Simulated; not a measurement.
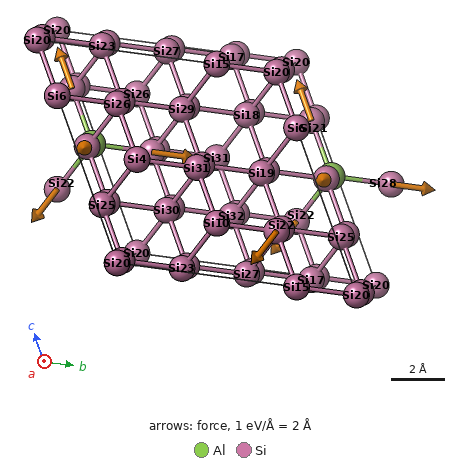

Starting geometry of a defect cell of composition AlSi₃₁ with the computed forces as orange arrows. Style: ball-and-stick. Shown: the cell of the calculation, from a free direction.

These are results of DFT PBE, scalar-relativistic, plane waves, PAW, not measurements.

Input file:
```yaml
crystal:
  lattice:
    - [5.4700936576, -5.4700936576, 5.4700936576]
    - [-5.4700936576, 5.4700936576, 5.4700936576]
    - [-5.4700936576, -5.4700936576, -5.4700936576]
  atoms:
    - { symbol: Al, position: [0.25, 0.0, 0.5], spin: 0.2 }
    - { symbol: Si, position: [0.5, 0.0, 0.25] }
    - { symbol: Si, position: [0.75, 0.0, 0.0] }
    - { symbol: Si, position: [0.0, 0.25, 0.5] }
    - { symbol: Si, position: [0.25, 0.25, 0.25] }
    - { symbol: Si, position: [0.0, 0.0, 0.75] }
    - { symbol: Si, position: [0.75, 0.5, 0.5] }
    - { symbol: Si, position: [0.5, 0.25, 0.0] }
    - { symbol: Si, position: [0.75, 0.25, 0.75] }
    - { symbol: Si, position: [0.0, 0.5, 0.25] }
    - { symbol: Si, position: [0.5, 0.75, 0.5] }
    - { symbol: Si, position: [0.25, 0.5, 0.0] }
    - { symbol: Si, position: [0.75, 0.75, 0.25] }
    - { symbol: Si, position: [0.5, 0.5, 0.75] }
    - { symbol: Si, position: [0.0, 0.75, 0.0] }
    - { symbol: Si, position: [0.25, 0.75, 0.75] }
    - { symbol: Si, position: [0.25, 0.75, 0.0] }
    - { symbol: Si, position: [0.5, 0.75, 0.75] }
    - { symbol: Si, position: [0.75, 0.75, 0.5] }
    - { symbol: Si, position: [0.0, 0.0, 1.0] }
    - { symbol: Si, position: [0.25, 0.0, 0.75], spin: 0.2 }
    - { symbol: Si, position: [0.0, 0.75, 0.25], spin: 0.2 }
    - { symbol: Si, position: [0.75, 0.25, 0.0] }
    - { symbol: Si, position: [0.5, 0.0, 0.5], spin: 0.2 }
    - { symbol: Si, position: [0.75, 0.0, 0.25] }
    - { symbol: Si, position: [0.0, 0.25, 0.75] }
    - { symbol: Si, position: [0.5, 0.5, 0.0] }
    - { symbol: Si, position: [0.25, 0.25, 0.5], spin: 0.2 }
    - { symbol: Si, position: [0.75, 0.5, 0.75] }
    - { symbol: Si, position: [0.5, 0.25, 0.25] }
    - { symbol: Si, position: [0.0, 0.5, 0.5] }
    - { symbol: Si, position: [0.25, 0.5, 0.25] }
  host:
    lattice:
      - [0.0, 2.7350468288, 2.7350468288]
      - [2.7350468288, 0.0, 2.7350468288]
      - [2.7350468288, 2.7350468288, 0.0]
    atoms:
      - { symbol: Si, position: [0.25, 0.25, 0.25] }
      - { symbol: Si, position: [0.0, 0.0, 0.0] }
basis:
  ecutwfc: 420
  xc_grid: 2
kpoints:
  mp_grid: { grid: [2, 2, 2], shift: [0.5, 0.5, 0.5] }
hamiltonian:
  xc: pbe
scf:
  occupations: { method: gaussian, width: 0.02 }
  lower_state_search: "off"
output:
  forces: true
  stress: false
  eigenvalues: true
  populations: true
  charged_corrections:
    defect_position: [0.25, 0.0, 0.5]
    epsilon: [[12.9837, 0.0, 0.0], [0.0, 12.9837, 0.0], [0.0, 0.0, 12.9837]]
  write_density: true
  write_potential: true
  elf: true
  volumetric_format: npy
magnetization:
  spin_polarized: true
relax:
  adjacent_minimum: "off"
  f_tol: 0.03
  max_steps: 40
```

Launched with:
```bash
dft run input.yaml --threads 8 --pin off --max-ram 16384MiB --backend cpu --events-out ev --progress --plain --runs-dir out
```

Question: What follows when this structure is relaxed?

Answer: It isn't relaxed: the largest force vector, on Si atoms, is 0.89 eV/Å. The atoms end up moving mostly along the starting forces (cosine between the two patterns 0.91). The energy falls by 0.147 eV per cell of the calculation in 2 geometry steps. The largest force component goes from 0.51 to 0.0063 eV/Å. The largest moves, 0.081 Å, are those of Si21, Si22, Si24 and Si28. Si22 goes along [−1 −1 −1]. Al stays in place. The cell stays as it was. Some distances before and after: Al1–Si21 2.369 → 2.449 Å, Si10–Si22 2.369 → 2.356 Å. The run took 23 s on 8 threads of Arm Neoverse V1, with other jobs on the host, peak memory 1.5 GiB.
